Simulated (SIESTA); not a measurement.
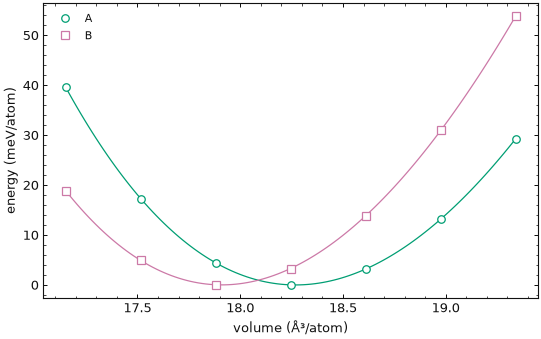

The figure compares two calculations of the energy against volume, each curve from its own zero. The first is for WS₂, space group P6_3/mmc (No. 194).

The cell holds 6 atoms.

Calculation (SIESTA 5.4.2): DFT in numerical atomic orbitals with pseudopotentials, no spin polarisation; energies at scaled volumes of the given cell, shape and fractions fixed, counted from the fit's minimum, third-order Birch-Murnaghan fit. Level: LDA.

k mesh 8×8×2; occupations Fermi–Dirac; smearing width 0.05 eV; potentials PseudoDojo 0.4 standard, converted to PSML, two zetas on semicore shells; program settings basis DZP, mesh cutoff 800 Ry.

In the second, the level changes from LDA to PBEsol. The second calculation uses k mesh 10×10×3.

Q: Which of A and B is the second calculation, and what did the change do?

A: A. The equilibrium volume rises from 17.91 to 18.27 Å³/atom (+2.0 %) and the bulk modulus falls from 174 to 165 GPa (−5.2 %).

For both, limits of the calculation: mulliken charges of long orbitals; short basis over semicore shells; the atomic fractions, and in a volume scan the shape, are frozen while scaling, which makes layered, chain and framework solids too stiff.

V0 and the bulk modulus come from third-order Birch–Murnaghan fits.

Timing: 16 timed runs behind this (inputs of 6 atoms) took 2.1 to 23 min of wall time each (median 3.2 min), on one thread of Intel Xeon Platinum 8259CL (Skylake/Cascade Lake) or Intel Xeon at 2.5 GHz (Skylake/Cascade Lake). Of these: PBEsol single point (7 runs), 2.1 to 2.3 min each; LDA equation of state, 23 min. This isn't a like-for-like benchmark. The hosts were shared with other jobs, which can slow a run.
